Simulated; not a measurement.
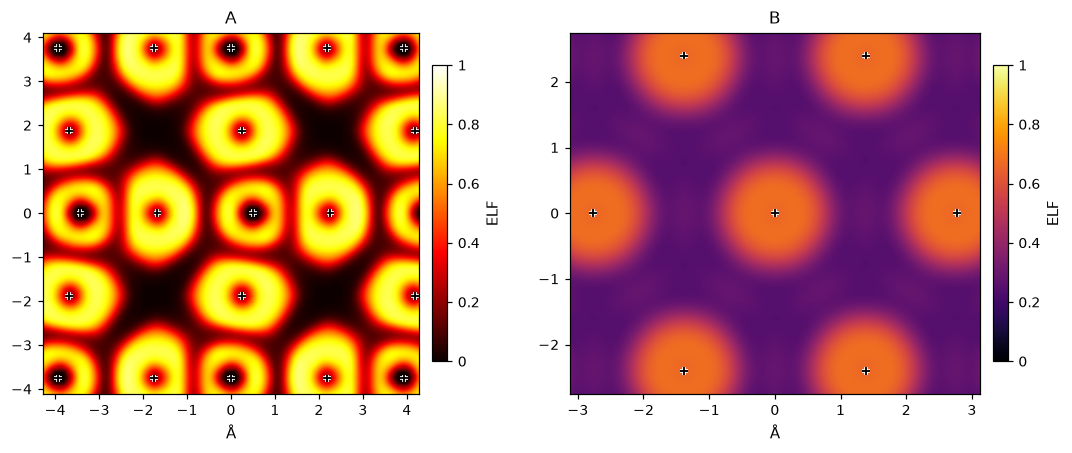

The electron localisation function of 2 systems, each on a plane through atoms (crosses mark nuclei in the plane).

Level of theory: DFT PBEsol, scalar-relativistic, plane waves, PAW.

System 1: Pt, the (111) plane of the conventional cell. Space group Fm-3m.

```xyz
4
Lattice="3.9181 0.0000 0.0000 0.0000 3.9181 0.0000 0.0000 0.0000 3.9181" Properties=species:S:1:pos:R:3 pbc="T T T"
Pt    0.0000    0.0000    0.0000
Pt    1.9590    1.9590    0.0000
Pt    1.9590    0.0000    1.9590
Pt    0.0000    1.9590    1.9590
```

System 2: WO$_{3}$, the (11̄0) plane of the conventional cell. Space group P4/nmm; a structure from a database of computed crystals, not necessarily the ambient phase.

```
CELL_PARAMETERS angstrom
5.31471 0.00000 0.00000
0.00000 5.31471 0.00000
0.00000 0.00000 3.93282
ATOMIC_POSITIONS crystal
W 0.50000 0.00000 0.93560
W 0.00000 0.50000 0.06440
O 0.50000 0.00000 0.48942
O 0.00000 0.50000 0.51058
O 0.25000 0.25000 0.00000
O 0.25000 0.75000 0.00000
O 0.75000 0.75000 0.00000
O 0.75000 0.25000 0.00000
```

Question: Which map belongs to which system?

Answer: Panel A is system 2, WO$_{3}$: the plane holds W and O. W–O (1.75 Å): the ELF peaks at about 0.75 in the valence shell of O, 0.5 Å from its nucleus, and drops to about 0.30 between the two atoms. Panel B is system 1, Pt: the plane holds Pt. Pt–Pt (2.77 Å): the ELF is about 0.30 at the midpoint (no localised pair shows between them).

Cost: of two timed runs behind this (PBEsol cell relaxation), the shorter took 9.9 s of wall time and the longer 92 s, on 1 to 4 threads of Arm Neoverse N1 or Arm Neoverse V1. Launch command of the longer: `dft run input.yaml --threads 4 --pin off --max-ram 8192MiB --backend cpu --events-out ev --progress --plain --runs-dir out`. The hosts were shared, so the times are rough. The program was a development build.
